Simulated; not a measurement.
# A series of single points on GaN

System: GaN (4 atoms in the cell).
Method: DFT PBE, scalar-relativistic, plane waves, PAW, PAW set soft_1, no spin polarisation.

The 7 runs differ only in the geometry, by a strain of the cell at fixed fractional positions. Against run 4, the strain is εxx = η and εzz = η. The structure derives from a Materials Project entry.

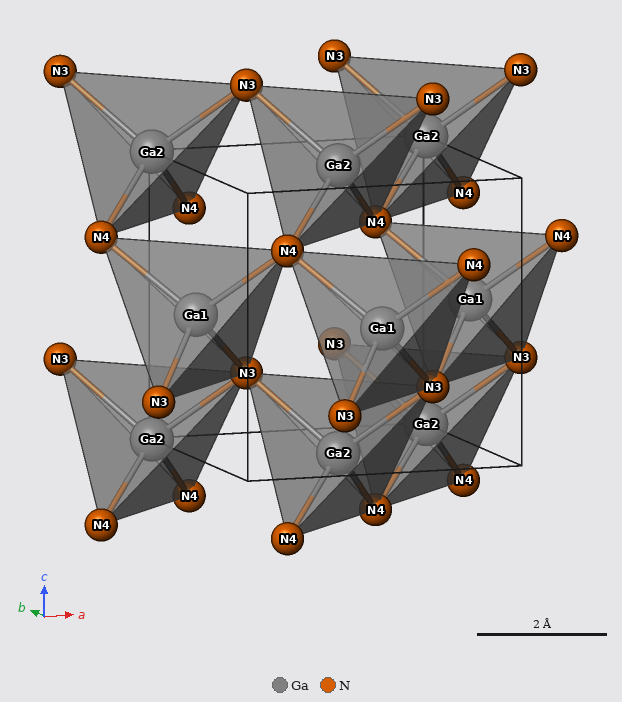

Figure 1. The structure of run 4 (polyhedral view of the cell 2 times as large as that of the calculation, set on its symmetry axes, seen slightly off an axis; polyhedra are completed across the faces of the cell; atoms are numbered from 1 in the order of the input).

## Input of run 4
```yaml
crystal:
  lattice:
    - [0.0, -2.2743528144, -2.2743528144]
    - [0.0, 2.2743528144, -2.2743528144]
    - [4.5487056288, 0.0, 0.0]
  atoms:
    - { symbol: Ga, position: [0.5262272413, 0.5262272413, 0.5] }
    - { symbol: Ga, position: [-0.0262272413, -0.0262272413, 0.0] }
    - { symbol: "N", position: [0.0149592491, 0.4850407509, 0.25] }
    - { symbol: "N", position: [0.4850407509, 0.0149592491, 0.75] }
basis:
  ecutwfc: 520.0
kpoints:
  mp_grid: { grid: [8, 8, 6] }
hamiltonian:
  xc: pbe
  pseudopotentials: { kind: paw, paw: { folder: soft_1 } }
scf:
  occupations: { method: gaussian, width: 0.05 }
output:
  forces: true
  stress: true
  eigenvalues: true
```

Command:
```bash
dft run input.yaml --threads 1 --pin off --max-ram 2048MiB --backend cpu --events-out ev --progress --plain --runs-dir out
```

Lattice vectors (Å) and fractional positions of run 4:
```
   0.000000   -2.274353   -2.274353
   0.000000    2.274353   -2.274353
   4.548706    0.000000    0.000000
Ga  0.526227  0.526227  0.500000
Ga -0.026227 -0.026227  0.000000
N   0.014959  0.485041  0.250000
N   0.485041  0.014959  0.750000
```

Run 6 differs from it as follows:
```diff
-    - [0.0, -2.2743528144, -2.2743528144]
-    - [0.0, 2.2743528144, -2.2743528144]
-    - [4.5487056288, 0.0, 0.0]
+    - [0.0, -2.2743528144, -2.3350780345]
+    - [0.0, 2.2743528144, -2.3350780345]
+    - [4.6701560691, 0.0, 0.0]
```

## Results, with one run withheld

```tsv
run	strain parameter η (%)	free energy per atom, from the lowest run given (meV)	pressure (GPa)	gap on the mesh (eV)
1	−4.0000	48.52	16.36	1.93
2	−2.6700	20.91	10.21	1.78
3	−1.3300	5.00	4.74	1.64
4	0.0000	0.00	−0.07	1.49
5	1.3300	4.82	−4.30	1.31
6	2.6700	?	?	?
7	4.0000	40.67	−11.28	0.91
```

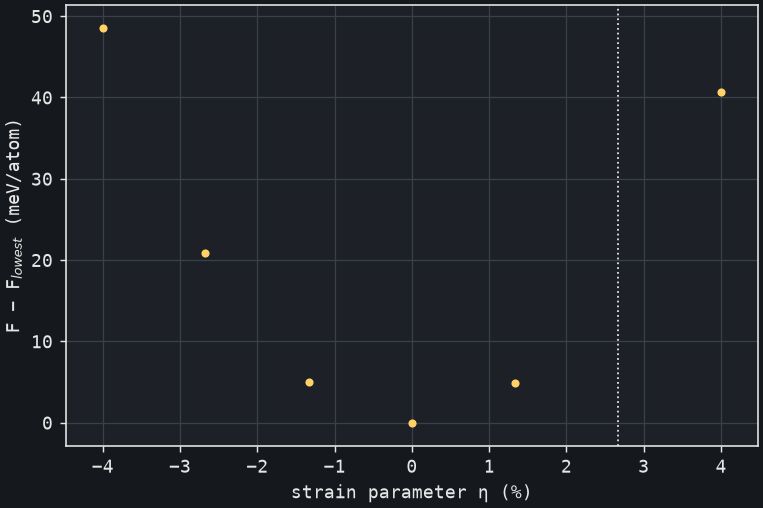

Figure 2. Free energy per atom of the runs given; the dotted line marks run 6.

What should run 6 give?

A cubic polynomial in the coordinate, fitted to the 6 runs given, misses them by at most 0.03 meV per atom. With x = η + 0.4450, it reads F = 0.51257 − 2.4608 x + 2.8747 x² − 0.064975 x³ (meV per atom). At run 6 it gives 18.78 meV per atom, and the run itself gives 18.72. The fit has its minimum at η = −0.0106 %. The gap on the mesh goes, without turning, from 1.93 eV in run 1 to 0.91 eV in run 7; run 6 has 1.11 eV. These are gaps of this functional on this mesh, which can miss the band edges; they aren't the measured gap.

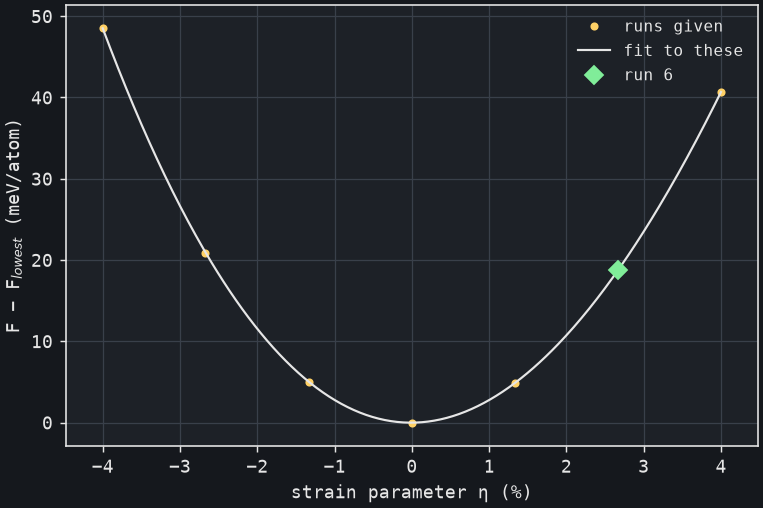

Figure 3. The fit and the withheld run.

## Output, shortened to warnings, some set-up lines, iterations and results (run 6)
```
Basis set: ecut = 520 eV, 1329 PW (Γ), exchange–correlation on 50×50×72 points (8 copies of the dense FFT grid, shifted against one another)
Symmetry: 4 space group operations
k-points: 84 of 384 (time reversal used)
Initial density: superposition of atomic densities (chi_scale 0.1, normalization cell, long waves kept (reshape's long-wave potential 0.00 eV rms))
[...]
SCF iter   1: F=—  HF=-8336.759826 eV  |F-HF|=—  |Δ(HF+E_count)|=         —  Δρ=1.01e-1  dr2=4.34e0  ethr=3.10e-3  ⟨swp⟩=4.6  Hψ=7313  notcnv=0
SCF iter   2: F=—  HF=-8335.702327 eV  |F-HF|=—  |Δ(HF+E_count)|=    1.06e0  Δρ=3.61e-2  dr2=3.80e-1  ethr=3.10e-3  ⟨swp⟩=2.2  Hψ=4346  notcnv=0
SCF iter   3: F=—  HF=-8335.631826 eV  |F-HF|=—  |Δ(HF+E_count)|=   7.05e-2  Δρ=1.10e-2  dr2=2.31e-2  ethr=1.05e-3  ⟨swp⟩=2.6  Hψ=3231  notcnv=0
SCF iter   4: F=—  HF=-8335.628971 eV  |F-HF|=—  |Δ(HF+E_count)|=   2.85e-3  Δρ=2.19e-3  dr2=1.89e-3  ethr=6.42e-5  ⟨swp⟩=2.0  Hψ=3686  notcnv=0
SCF iter   5: F=—  HF=-8335.626758 eV  |F-HF|=—  |Δ(HF+E_count)|=   2.21e-3  Δρ=2.71e-4  dr2=1.37e-5  ethr=5.24e-6  ⟨swp⟩=2.0  Hψ=3675  notcnv=0
SCF iter   6: F=—  HF=-8335.626806 eV  |F-HF|=—  |Δ(HF+E_count)|=   4.72e-5  Δρ=3.00e-5  dr2=2.59e-7  ethr=3.82e-8  ⟨swp⟩=2.1  Hψ=3208  notcnv=0
SCF iter   7: F=-8335.626806 eV  HF=-8335.626806 eV  |F-HF|=4.18e-10  |Δ(HF+E_count)|=   7.27e-8  Δρ=4.90e-6  dr2=1.13e-8  ethr=2.78e-10  ⟨swp⟩=5.0  Hψ=8464  notcnv=0
SCF 1 converged in 7 iterations: F = -8335.626806 eV  dr2 = 1.13e-8
SCF converged after 7 iterations
Free energy (F): -8335.626806 eV
Harris-Foulkes:  -8335.626806 eV  (|F-HF|=4.18e-10)
Internal energy: -8335.626806 eV  (E = F + TS)
E sigma→0 (E₀):  -8335.626806 eV
Fermi energy:    9.077702 eV
--- Per-component energies (eV) ---
  E_band       = -49.845800
  E_kinetic    = 474.725786
  E_local      = -2951.715050  (includes V_loc(G=0)·N_el)
  E_nonlocal   = -109.374558
  E_hartree    = 1833.506284
  E_xc         = -242.415010
  E_vxc        = -258.880817  (∫ρ·V_xc dr)
  E_paw        = -4248.554488  (= ΣΔE_a)
  E_vpaw       = -871.614182  (= ΣTr[D̂ρ^β])
  E_aug_tail   = -0.000005  (compensation charges beyond the density's cutoff)
  E_ewald      = -3091.799765
  E_smearing   = -0.000000  (= −TS)
  E_closure    = 0.000000  (closes the sum)
  Σ components = -8335.626806   (vs F -8335.626806, Δ=0.00e0)
--- Forces (eV/Å), atoms counted from 1 ---
  atom   1  Ga    -0.00000000    -0.00000000     0.93889209
  atom   2  Ga     0.00000000     0.00000000    -0.93889209
  atom   3  N     -0.00000000     0.22455561     0.00000000
  atom   4  N     -0.00000000    -0.22455561     0.00000000
  max |Σ_I F_I| component: 4.94e-16 eV/Å
--- Stress (GPa, compression-positive) ---
       -8.397892       0.000000       0.000000
        0.000000      -6.137700      -0.000000
        0.000000      -0.000000      -9.575088
  P = ⅓ Tr σ = -8.0369 GPa (-80.369 kbar)
```

Timing: 7 timed runs behind this (PBE single point; inputs of 4 atoms) took 18 to 23 s of wall time each (median 19 s), on one thread of Arm Neoverse N1. The hosts were shared with other jobs. The program was a development build.
